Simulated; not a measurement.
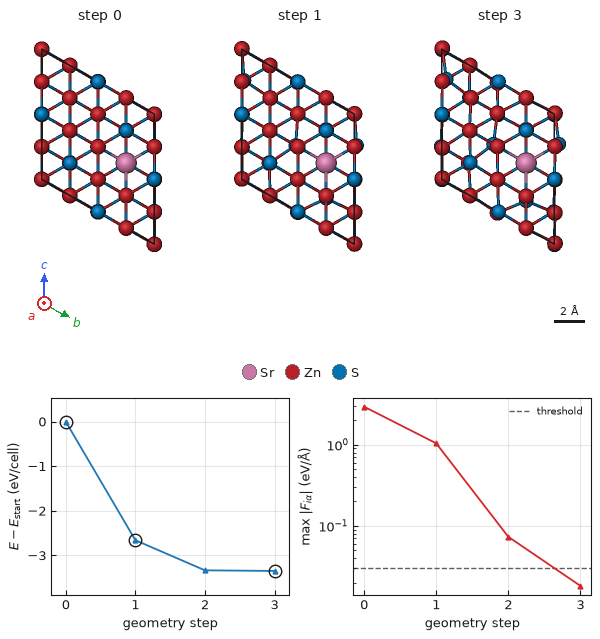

Frames of a relaxation of a defect cell of composition SrZn15S16, marked on the history of the run. The picture is a ball-and-stick view of the cell of the calculation (origin shifted), seen along the a axis.

These are results of an electronic-structure code, DFT PBE, scalar-relativistic, plane waves, PAW, not measurements. (plane-wave cutoff 420 eV; k-point mesh 2 × 2 × 2; occupations gaussian; smearing width 0.02 eV; mesh shifted by (0.5, 0.5, 0.5); no spin polarisation; atoms relaxed in a fixed cell; force threshold 0.03 eV/Å; at most 40 steps)

Q: What happens along the run?

A: The largest moves, 0.39 Å, are those of S atoms. Largest moves by element: S 0.39 Å, Zn 0.08 Å. Sr stays in place. The lattice vectors keep their values. Among the contacts that change: S–Sr 2.357 → 2.742 Å, S–Zn 2.357 → 2.312 Å, S–Zn 2.357 → 2.335 Å. Bond angles that change, for instance: S–Zn–S 109.5° → 101.0°, Sr–S–Zn 109.5° → 101.7°, Zn–S–Zn 109.5° → 116.0°. Over 3 geometry steps the energy falls by 3.348 eV per cell of the calculation. Largest force component: 2.9 eV/Å at the start, 0.018 eV/Å at the end. From step 0 to 1: S atoms move most (0.20 Å), energy −2.659 eV per cell of the calculation. From step 1 to 3: S atoms move most (0.19 Å), energy −0.689 eV per cell of the calculation.

```
step  E − E(0), meV/atom  largest force component, eV/Å
   0                0.00                         2.9364
   1              -83.09                         1.0397
   2             -104.21                         0.0734
   3             -104.63                         0.0183
```

Timing: the PBE relaxation behind this (32 atoms in its input) needed 23 s of wall time on 8 threads of Arm Neoverse V2, with a peak memory of 1.4 GiB. Launch command: `dft run input.yaml --threads 8 --pin off --max-ram 16384MiB --backend cpu --events-out ev --progress --plain --runs-dir out`. The host was shared with other jobs. The program was a development build.
